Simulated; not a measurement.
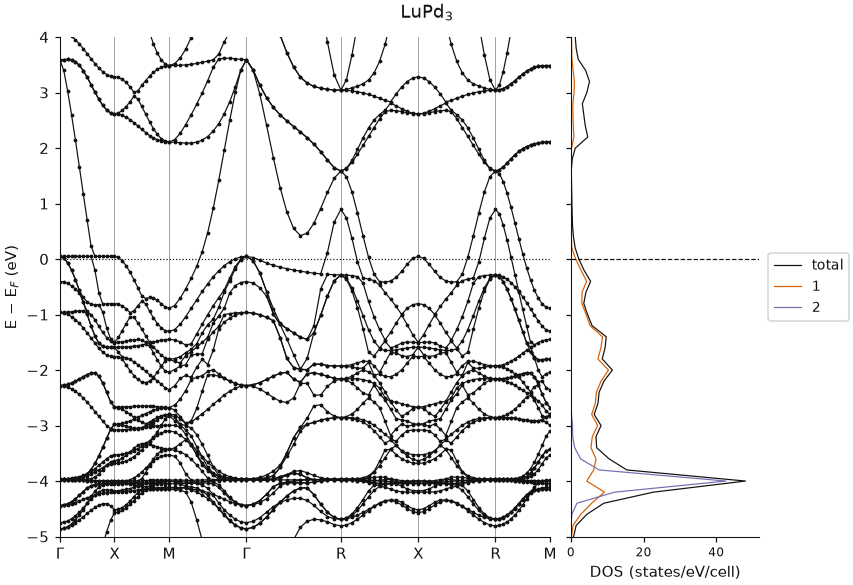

Band structure and density of states. Energies are counted from the Fermi level. The path runs straight from each named point to the next. The partial curves are projected on Löwdin-orthogonalised atomic shells.

Structure: LuPd3, space group Pm-3m (No. 221), 4 atoms in the cell.

Method: DFT, PBE, PAW with the program's default frozen-core files, scalar-relativistic, no spin polarisation, 10×10×10 k mesh, Fermi-Dirac smearing of 0.05 eV.

Question: The numbered curves are projections. Which is which? The candidates: Lu 4f, Pd 4d.

Answer: 1 is Pd 4d; 2 is Lu 4f.

Question: Does this material conduct, going by its bands?

Answer: A metal: bands cross the Fermi level along this path.

The cell is at 7 GPa in this functional. Spin-orbit coupling is left out, which matters for Lu.

The run behind this (4 atoms in its input) took 26 s of wall time on one thread of Intel Xeon Platinum 8488C (Sapphire Rapids), with a peak memory of 0.58 GiB. The host was shared, and the program was a development build.
